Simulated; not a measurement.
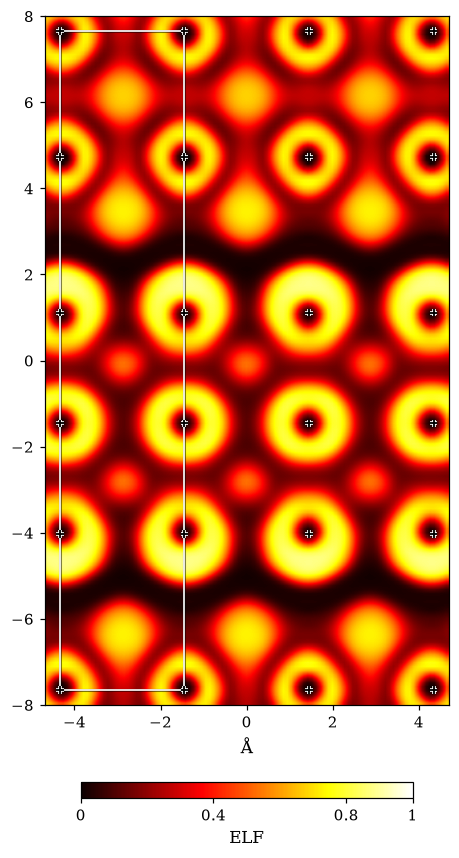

The ELF on a plane through atoms (crosses mark nuclei in the plane).

Theory: DFT PBE+D3(BJ), scalar-relativistic, plane waves, PAW.

Candidates:
A. W₂N₃, a = 2.89 Å, b = 2.89 Å, c = 15.30 Å, α = 90.00°, β = 90.00°, γ = 120.00°. Space group P6₃/mmc; a cell that goes back to a database of computed crystals (as listed there, or changed since), not necessarily the ambient phase.
B. P, a = 3.15 Å, b = 3.15 Å, c = 8.76 Å, α = 90.00°, β = 90.00°, γ = 120.00°. Space group R-3m; a structure from a database of computed crystals, not necessarily the ambient phase; changed on purpose from its base cell (strain -0.080 along x and y, +0.000 along z, atoms carried along); not relaxed (largest force 1.1 eV/Å); computed pressure about 27 GPa in this cell.

Which candidate gave the map?

Answer. Candidate A: W₂N₃ on the (100) plane of the conventional cell, which holds W and N. W–W (2.89 Å): the ELF is about 0.30 at the midpoint: no shared electron pair shows on this line.

Wall-clock times: PBE+D3(BJ) single point (2 atoms), 56 s; PBE+D3(BJ) cell relaxation (10 atoms), 6.7 min. They ran on 2 threads of Intel Xeon at 2.5 GHz (Skylake/Cascade Lake). The times give a sense of scale, and aren't a controlled comparison. The hosts were shared, so the times are rough. The program was a development build.
